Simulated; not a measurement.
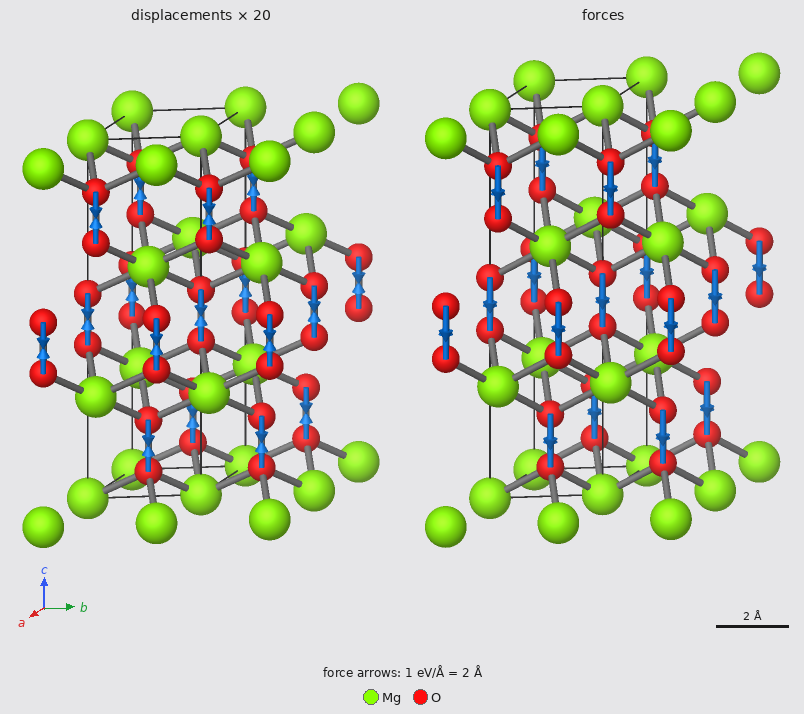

Left: a symmetric starting cell of MgO2, with blue arrows for the displacements applied to it (without the part that the change of the cell carries along). Right: the displaced structure with the computed forces. Besides, the cell is strained by +8.4 % along c and −0.6 % across it (volume +7.2 %). Style: ball-and-stick. Shown: the conventional cell (3 times the calculation's cell), repeated 2 × 2 × 1 with one cell outlined, slightly off an axis. Lengths and directions refer to the drawn axes.

All numbers below come from DFT PBEsol, scalar-relativistic, plane waves, PAW. Set-up: plane-wave cutoff 420 eV; k-point mesh 12 × 12 × 12; occupations gaussian; smearing width 0.02 eV; no spin polarisation.

Where do the forces point?

The O atoms are displaced by 0.04 Å relative to the cell. No relaxation follows. The starting cell wasn't computed here and needn't be at equilibrium, so the pressure needn't be due to the change alone. The pressure is −14.0 GPa (not all of it need come from the change, since the unchanged cell can be under pressure at this level too). The principal stresses (compression positive) are −32.9 GPa along c and −4.6 GPa across it. The largest forces, 0.53 eV/Å, act on 2 O atoms of the calculation's cell. The forces point along the displacements, not back (cosine 1.00). Some distances before and after: Mg–O 2.106 → 2.159 Å, O–O 1.493 → 1.539 Å. The space group stays R-3m (No. 166).

Timing: the PBEsol single point behind this (3 atoms in its input) needed 9.7 s of wall time on one thread (processor not recorded). Command: `dft run input.yaml --threads 1 --pin off --max-ram 1331MiB --backend cpu --events-out ev --progress --plain --runs-dir out`. The program was a development build.
